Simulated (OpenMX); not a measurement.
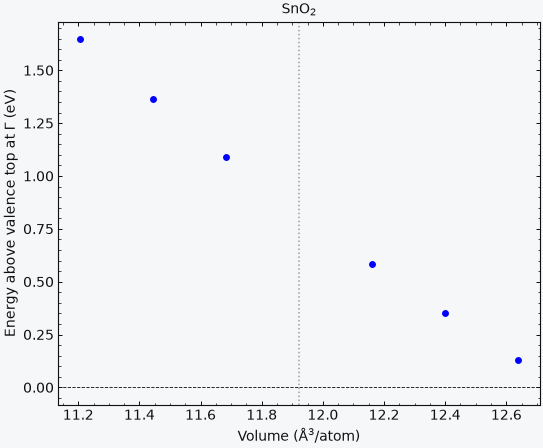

Lowest conduction level at Γ, counted from the valence-band top at Γ. One run is left out (dotted line).

System: rutile-type SnO₂, space group P4_2/mnm, 6 atoms in the cell. The cell is scaled at fixed shape and fractional positions. At 11.92 Å³/atom, a = 4.738 Å, c = 3.187 Å (tetragonal axes). Method: PBE, OpenMX 2013 PBE set, Sn7.0-s3p2d1, O6.0-s2p2, fixed grid of 64 × 64 × 42 points, no spin polarisation, no spin-orbit coupling, 7×7×9 k mesh (OpenMX 3.8.5).

| volume | Γ (eV) |
| --- | --- |
| 11.21 Å³/atom | 1.65 |
| 11.45 Å³/atom | 1.36 |
| 11.68 Å³/atom | 1.09 |
| 12.16 Å³/atom | 0.58 |
| 12.40 Å³/atom | 0.35 |
| 12.64 Å³/atom | 0.13 |

### Fill in the row for 11.92 Å³/atom.

A fit through the other points against the logarithm of the volume gives 0.83 eV at Γ (a parabola). The run itself gives 0.83 eV, within 0.01 eV of the estimate.

### What is the deformation potential dE/d ln V?

A straight line against ln V has a slope of −12.6 eV at Γ.

The basis of atomic orbitals isn't converged, which shifts gaps and empty levels. LDA, GGA and most meta-GGA functionals understate gaps.

Run times: 7 timed runs behind this (PBE single point; inputs of 6 atoms) took 3.5 to 3.9 min of wall time each (median 3.7 min), on one thread of Arm Neoverse N1. Launch command: `openmx SnO2.dat -nt 1 > SnO2.std`. The hosts were shared with other jobs.
